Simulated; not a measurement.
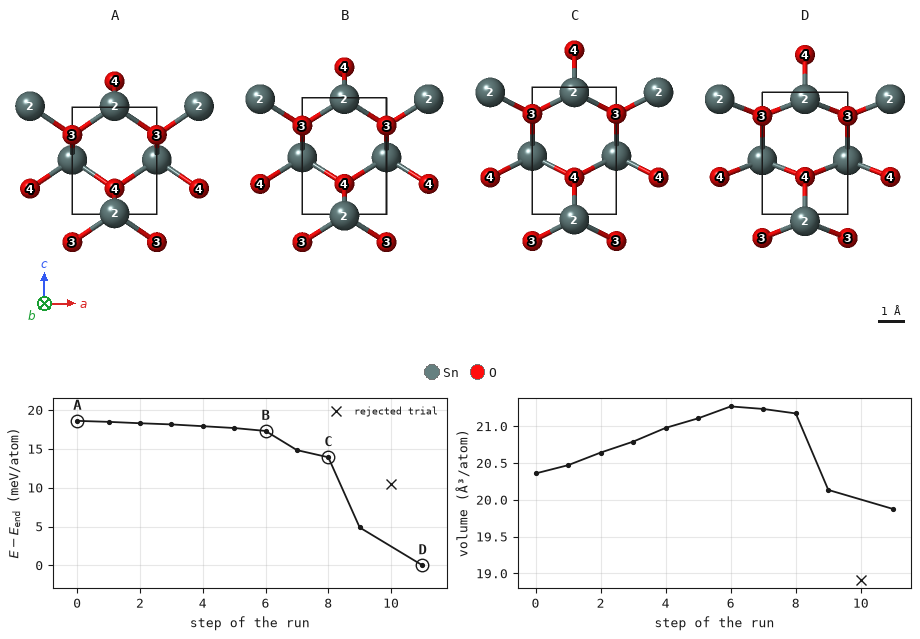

Frames of a relaxation of a crystal of SnO (set up in Pmn2_1), marked on the history of the run. The picture is a ball-and-stick view of the cell of the calculation, seen along the b axis.

Level of theory: DFT r2SCAN, scalar-relativistic, plane waves, PAW. Settings: plane-wave cutoff 500 eV; k-point mesh 8 × 6 × 6; occupations gaussian; smearing width 0.02 eV; no spin polarisation; cell and atoms relaxed; force threshold 0.005 eV/Å; at most 80 steps.

Q: What happens along the run?

A: The run was cut off at its time limit before the relaxation converged, so the last structure is only a point on the way. The energy falls by 18.6 meV per atom in 10 accepted moves (11 points after the start). The largest force component goes from 0.041 to 0.14 eV/Å. The pressure goes from −0.01 to −0.56 GPa. The line search rejected the trial step at point 10 of the run, counted from 0. The largest moves relative to the cell, 0.56 Å, are those of O atoms. Largest moves by element: O 0.56 Å, Sn 0.32 Å. Cell: a 3.306 → 3.340 Å (+1.0 %), b 5.870 → 4.984 Å (−15.1 %), c 4.196 → 4.776 Å (+13.8 %). Volume −2.4 %. Some distances before and after: O–Sn 2.113 → 2.107 Å. The space group stays Pmn2_1 (No. 31). Cost: 9.2 min on 1 thread of Arm Neoverse V1, with other jobs on the host, peak memory 0.57 GiB. From step 0 to 6: O atoms move most (0.15 Å), volume +4.5 %, energy −1.3 meV per atom. From step 6 to 8: O atoms move most (0.27 Å), volume −0.4 %, energy −3.4 meV per atom. From step 8 to 11: O atoms move most (0.16 Å), volume −6.1 %, energy −13.9 meV per atom.

```csv
step,"E − E(0), meV/atom","largest force component, eV/Å","pressure, GPa","volume, Å³/atom",note
0,0.00,0.0409,-0.01,20.359,
1,-0.13,0.0179,0.00,20.472,
2,-0.31,0.0194,-0.07,20.643,
3,-0.46,0.0250,-0.02,20.792,
4,-0.69,0.0236,-0.05,20.979,
5,-0.92,0.0273,0.03,21.109,
6,-1.30,0.0603,-0.14,21.271,
7,-3.77,0.0939,0.01,21.236,
8,-4.69,0.2126,-1.44,21.175,
9,-13.73,0.2119,-1.39,20.136,
10,-8.14,0.9065,3.88,18.914,rejected
11,-18.61,0.1367,-0.56,19.876,
```

Limits of the set-up: without a dispersion correction the spacing of layers or molecules that only dispersion holds together is unreliable.
